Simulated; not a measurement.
System: WS₂ (space group R3m).

Computed with an electronic-structure code: plane-wave DFT, no spin polarisation; energies at scaled volumes of the given cell, shape and fractions fixed, counted from the fit's minimum, third-order Birch-Murnaghan fit. All runs: no spin polarisation.

- k mesh: 10×10×10
- occupations: Fermi–Dirac
- smearing width: 0.05 eV
- potentials: built-in PAW

Settings that differ: r2SCAN: density cutoff 2000 eV, wave cutoff 500 eV; LDA: density cutoff 1680 eV, wave cutoff 420 eV.

Describe the result: the pressure against volume, with one curve for each functional. The cases: r2SCAN; LDA.

The fitted equilibrium volumes, smallest first, are LDA 17.366, r2SCAN 18.011 Å³/atom. The fitted bulk moduli, smallest first, are r2SCAN 166.8, LDA 177.6 GPa. For r2SCAN, the pressure falls from 15.13 GPa at volume 16.68 Å³/atom to −6.57 GPa at 18.81 Å³/atom, and changes sign near 18.01 Å³/atom. For LDA, the pressure falls from 7.82 GPa at volume 16.68 Å³/atom to −11.90 GPa at 18.81 Å³/atom, and changes sign near 17.37 Å³/atom.

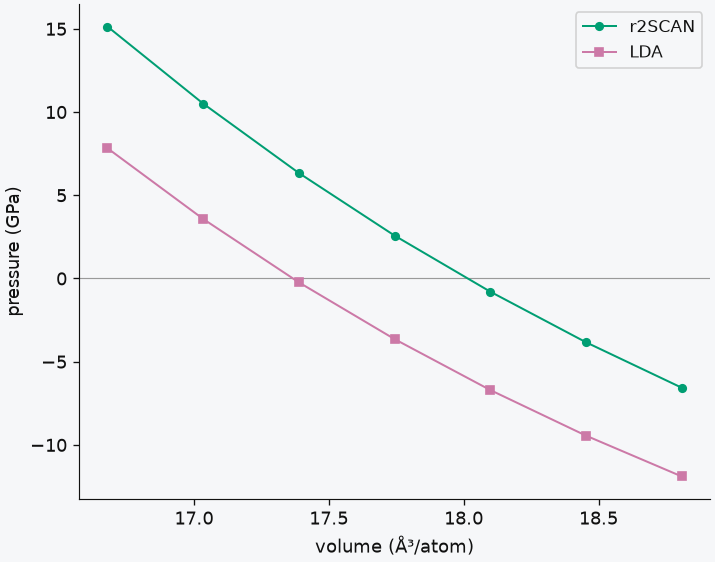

Note: the atomic fractions, and in a volume scan the shape, are frozen while scaling, which makes layered, chain and framework solids too stiff.

Wall times with 3 atoms in the input: LDA single point (7 runs), 7.6 to 12 s each; r2SCAN single point (7 runs), 16 to 25 s each; LDA equation of state, 68 s; r2SCAN equation of state, 2.2 min. They ran on one thread of Intel Xeon at 2.3 GHz. Each time covers all that its run computed. The hosts were shared, and the program was a development build.
